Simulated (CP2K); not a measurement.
**Energy of ZrSeS along an even scaling of the cell**

System: ZrSeS (3 atoms in the cell).
Method: Kohn-Sham DFT of a periodic cell, PBE, GTH-PBE with UZH-TZVP basis, no spin polarisation (CP2K 2026.2).

The 6 runs differ only in the geometry, by an even scaling of the cell at fixed fractional positions. The structure derives from a Materials Project entry.

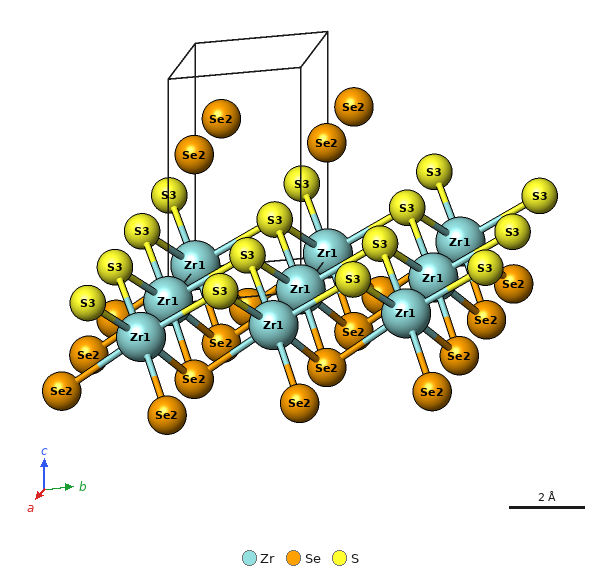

Figure 1. The structure of run 4 (ball-and-stick view of the cell of the calculation, repeated 2 × 2 × 1, seen slightly off an axis; bonded neighbours outside the cell are drawn too; atoms are numbered from 1 in the order of the input). An atom can appear more than once, as a periodic image.

**Input of run 4**
```
&GLOBAL
  PROJECT zrses_eos
  RUN_TYPE ENERGY_FORCE
  PRINT_LEVEL LOW
&END GLOBAL
&FORCE_EVAL
  METHOD QS
  STRESS_TENSOR ANALYTICAL
  &DFT
    BASIS_SET_FILE_NAME BASIS_MOLOPT_UZH
    POTENTIAL_FILE_NAME POTENTIAL_UZH
    WFN_RESTART_FILE_NAME previous-RESTART.kp
    &MGRID
      CUTOFF 450
      REL_CUTOFF 60
      NGRIDS 5
    &END MGRID
    &QS
      METHOD GPW
      EPS_DEFAULT 1.0E-10
    &END QS
    &KPOINTS
      SCHEME MONKHORST-PACK 8 8 5
      GAMMA_CENTERED T
      SYMMETRY T
      SYMMETRY_BACKEND SPGLIB
    &END KPOINTS
    &SCF
      SCF_GUESS RESTART
      EPS_SCF 1.0E-6
      MAX_SCF 100
      ADDED_MOS 15
      CHOLESKY OFF
      EPS_EIGVAL 1.0E-7
      &DIAGONALIZATION ON
        ALGORITHM STANDARD
      &END DIAGONALIZATION
      &MIXING ON
        METHOD BROYDEN_MIXING
        ALPHA 0.4
        BETA 1.5
        NBUFFER 8
      &END MIXING
      &SMEAR ON
        METHOD FERMI_DIRAC
        ELECTRONIC_TEMPERATURE 580.23
      &END SMEAR
    &END SCF
    &XC
      &XC_FUNCTIONAL PBE
      &END XC_FUNCTIONAL
    &END XC
    &PRINT
      &KPOINTS ON
      &END KPOINTS
      &MULLIKEN ON
      &END MULLIKEN
      &MO ON
        ENERGIES T
        OCCUPATION_NUMBERS T
        &EACH
          QS_SCF 0
        &END EACH
        ADD_LAST NUMERIC
      &END MO
    &END PRINT
  &END DFT
  &SUBSYS
    &CELL
      A 3.7748591526 0.0000000000 0.0000000000
      B -1.8874295762 3.2691239218 0.0000000000
      C 0.0000000000 0.0000000000 6.2761123021
      PERIODIC XYZ
    &END CELL
    &COORD
      SCALED
      Zr  0.0000000000 0.0000000000 0.0125095500
      Se  0.6666666667 0.3333333333 0.7533784300
      S   0.3333333333 0.6666666667 0.2341120300
    &END COORD
    &KIND Zr
      BASIS_SET TZVP-MOLOPT-PBE-GTH-q12
      POTENTIAL GTH-PBE-q12
    &END KIND
    &KIND Se
      BASIS_SET TZVP-MOLOPT-PBE-GTH-q6
      POTENTIAL GTH-PBE-q6
    &END KIND
    &KIND S
      BASIS_SET TZVP-MOLOPT-PBE-GTH-q6
      POTENTIAL GTH-PBE-q6
    &END KIND
    &PRINT
      &ATOMIC_COORDINATES ON
      &END ATOMIC_COORDINATES
      &CELL ON
      &END CELL
    &END PRINT
  &END SUBSYS
  &PRINT
    &FORCES ON
    &END FORCES
    &STRESS_TENSOR ON
    &END STRESS_TENSOR
  &END PRINT
&END FORCE_EVAL
```

Command:
```bash
OMP_NUM_THREADS=1 cp2k.psmp -i zrses_eos.inp -o zrses_eos.out
```

Run 2 differs from it as follows:
```diff
-      A 3.7748591526 0.0000000000 0.0000000000
-      B -1.8874295762 3.2691239218 0.0000000000
-      C 0.0000000000 0.0000000000 6.2761123021
+      A 3.6993416233 0.0000000000 0.0000000000
+      B -1.8496708116 3.2037238230 0.0000000000
+      C 0.0000000000 0.0000000000 6.1505562282
```

**Results, with one run withheld**

```csv
run,volume per atom (Å³),"free energy per atom, from the lowest run given (meV)",pressure (GPa),gap on the mesh (eV)
1,23.792,36.51,6.92,0.63
2,24.298,?,?,?
3,24.804,6.36,2.76,0.69
4,25.817,0.00,−0.64,0.73
5,26.323,4.35,−2.10,0.75
6,26.829,13.09,−3.41,0.77
```

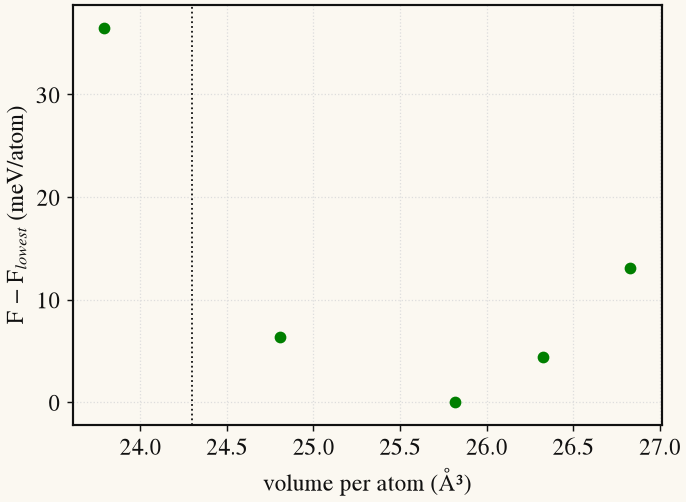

Figure 2. Free energy per atom of the runs given; the dotted line marks run 2.

What should run 2 give?

A cubic polynomial in V^(−2/3) (the Birch–Murnaghan form), fitted to the 5 runs given, misses them by under 0.01 meV per atom. With x = V^(−2/3) − 0.11551 Å⁻², it reads F = −0.22242 + 916.06 x + 1.098e+06 x² + 4.0743e+05 x³ (meV per atom). At run 2 it gives 18.15 meV per atom, and the run itself gives 18.15. The slope of the fit gives a pressure −dF/dV of 4.74 GPa there, and the run prints 4.74 GPa. The fit has its minimum at 25.611 Å³ per atom, where V d²F/dV² gives 80.8 GPa. Cell shape and fractional positions are held, so this is the stiffness under even scaling; the relaxed bulk modulus wasn't computed and can be far lower in a crystal of layers, chains or molecules like this one. The gap on the mesh goes, without turning, from 0.63 eV in run 1 to 0.77 eV in run 6; run 2 has 0.66 eV. These are gaps of this functional on this mesh, which can miss the band edges; they aren't the measured gap.

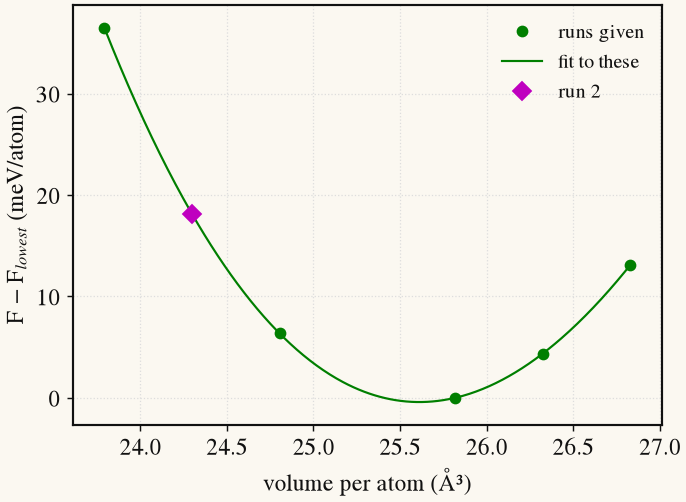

Figure 3. The fit and the withheld run.

**Some lines of the output (run 2)**
```
[...]
 CELL| Volume [angstrom^3]:                                            72.894356
 CELL_REF| Volume [angstrom^3]:                                        72.894356
                        Smear method:                                FERMI_DIRAC
  Step     Update method      Time    Convergence         Total energy    Change
  Fermi energy:                                                 0.21115099290471
  Total energy:                                               -66.44805371085319
  Total energy (extrapolated to T->0):                        -66.44805290215616
 MO| E(Fermi):            0.211151 a.u.          5.745711 eV
 MO| Band gap:            0.128224 a.u.          3.489147 eV
 MO| Band gap:            0.131114 a.u.          3.567799 eV
 MO| Band gap:            0.131537 a.u.          3.579302 eV
 MO| Band gap:            0.108232 a.u.          2.945132 eV
 MO| Band gap:            0.109598 a.u.          2.982304 eV
```

Cost: 6 timed runs behind this (PBE single point; inputs of 3 atoms) needed 48 to 85 s of wall time each (median 67 s), on one thread of AMD EPYC 7R43 (Zen 3). The hosts were shared with other jobs.
